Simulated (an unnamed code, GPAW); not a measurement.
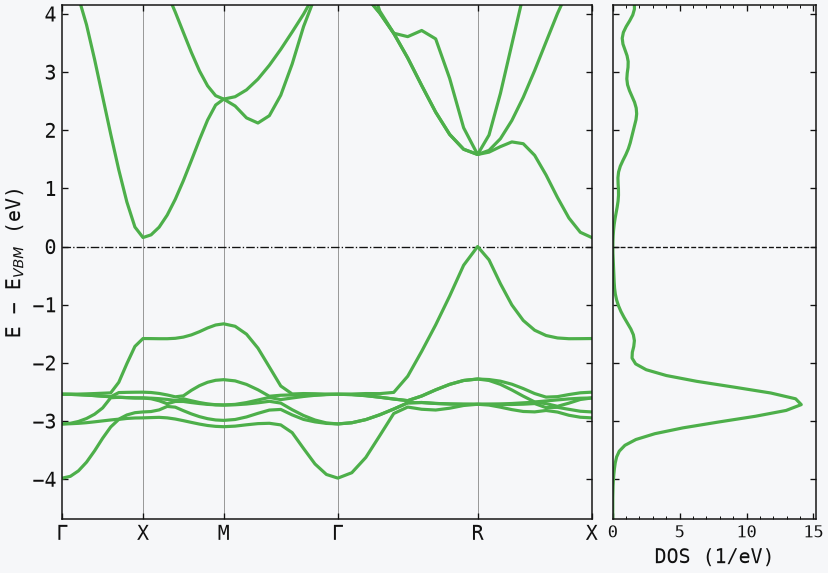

Band structure and density of states. Energies are counted from the top of the valence band. The DOS curve is built from the levels of the k mesh with Gaussians 0.55 eV wide, which also blur the band edges; ripples of that width can come from the mesh.

**Which of these calculations gave it?**
A. CsCl-type RbAu, space group Pm-3m, 2 atoms in the cell (cubic a = 4.098 Å); PBEsol
B. SrMg$_{2}$Bi$_{2}$, space group P-3m1 (No. 164), 5 atoms in the cell (a = 4.830 Å, c = 7.983 Å (hexagonal axes)); BHLYP
C. CdI2-type TiSe$_{2}$, space group P-3m1, 3 atoms in the cell (a = 3.536 Å, c = 6.004 Å (hexagonal axes)); BEEF-vdW+SOC

A. A semiconductor. The gap along this path is 0.15 eV and indirect, from the valence-band top at R to the conduction-band bottom at X; the smallest direct gap is 1.58 eV, at R. The top valence level at R is a single band, not degenerate (spin aside). The direct gaps are 1.58 eV at R, 3.86 eV at M and 1.74 eV at X. A simple cubic lattice: the path Γ–X–M–Γ–R–X runs through the special points of its Brillouin zone.

unnamed code; PBEsol, all-electron LAPW, no spin polarisation, no spin-orbit coupling, 7×7×7 k mesh, Fermi-Dirac smearing of 0.05 eV.

Spin-orbit coupling is left out, which matters for Au. LDA, GGA and most meta-GGA functionals understate gaps.

Timing: PBEsol band structure in the unnamed code (2 atoms), 14 s on one thread. Time covers all that its run computed. The hosts were shared, and the unnamed code was a development build.
